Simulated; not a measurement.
Here is a crystal structure:

```
Eu Cd
1.0
     3.85045    0.00000    0.00000
     0.00000    3.85045    0.00000
     0.00000    0.00000    3.85045
Eu Cd
1 1
Direct
  0.50000 0.50000 0.50000
  0.00000 0.00000 0.00000
```

Question: Say what kind of structure these coordinates give.

Answer: Formula: EuCd. The symmetry is that of Pm-3m (No. 221), on a primitive cubic lattice. Type of structure: caesium chloride (CsCl, B2) type. Content of the cell: 1 Eu, 1 Cd (Z = 1). Eu bonds to eight Cd in a cubic arrangement at 3.33 Å. Cd bonds to eight Eu in a cubic arrangement at 3.33 Å. The bonds build a three-dimensional framework.

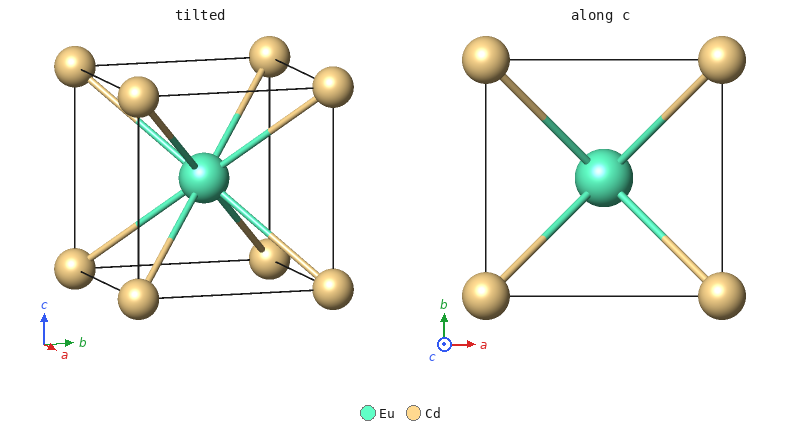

A ball-and-stick rendering, viewed slightly off an axis and along the c axis. The frame is the conventional unit cell; atoms at its boundary are shown with their periodic copies.

The structure comes from a structure listed in the Materials Project. The cell was then strained or its atoms displaced on purpose. It was run through an electronic-structure code as a DFT input.

The run behind this (2 atoms in its input) needed 11 s of wall time on one thread of Intel Xeon Platinum 8488C (Sapphire Rapids), with a peak memory of 0.55 GiB. The host was shared with other jobs. The program was a development build.
